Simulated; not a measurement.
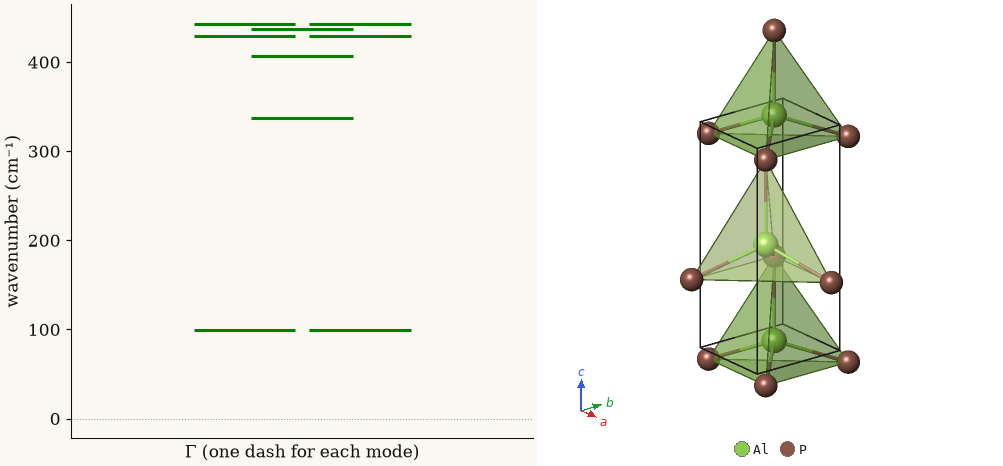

Plotted: zone-centre optical phonon frequencies (the three acoustic modes are left out) for AlP, space group P6_3mc (No. 186). The conventional cell is drawn beside the plot.

Structure:
```
CELL_PARAMETERS angstrom
3.84364 0.00000 0.00000
-1.92182 3.32869 0.00000
0.00000 0.00000 6.31161
ATOMIC_POSITIONS crystal
Al 0.33333 0.66667 0.00014
Al 0.66667 0.33333 0.50014
P 0.33333 0.66667 0.37486
P 0.66667 0.33333 0.87486
```

Method: harmonic phonon frequencies at the zone centre with atoms at rest in the given cell, without the long-range term of polar modes, the three translations left out, imaginary frequencies are negative; plane waves with PAW datasets, Γ-centred k mesh. Level: PBE, no spin polarisation.

```
      setting            value
  wave cutoff           420 eV
       k mesh          12×12×4
  occupations            fixed
     pressure            3 GPa
phonon method  linear response
```

This calculation gives: highest mode 443.1 cm⁻¹ and lowest optical mode 99.3 cm⁻¹.

Now the cell is compressed by 9.8 % in volume, to 18.21 Å³/atom, with shape and atoms relaxed (pressure 15 GPa against 3). The second calculation uses k mesh 12×12×6. What happens?

The highest mode rises from 443.1 to 499.9 cm⁻¹ (+13 %) and the lowest optical mode falls from 99.3 to 70.4 cm⁻¹ (−29 %). The shift of the highest mode amounts to a Grüneisen parameter of 1.17.

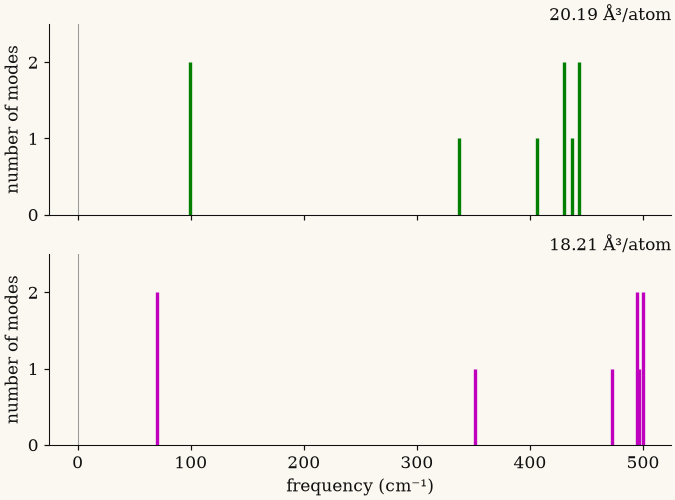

The two results together.

For 20.19 Å³/atom, limits of the calculation: response not fully shown to be converged on the k mesh.

Time and hardware: of two timed runs behind this (PBE phonon), the shorter took 2.9 min of wall time and the longer 3.8 min, on one thread of Arm Neoverse V1. Launch command: `dft run input.yaml --threads 1 --pin off --max-ram 3072MiB --backend cpu --events-out ev --progress --plain --runs-dir out`. The hosts were shared, so the times are rough. The program was a development build.
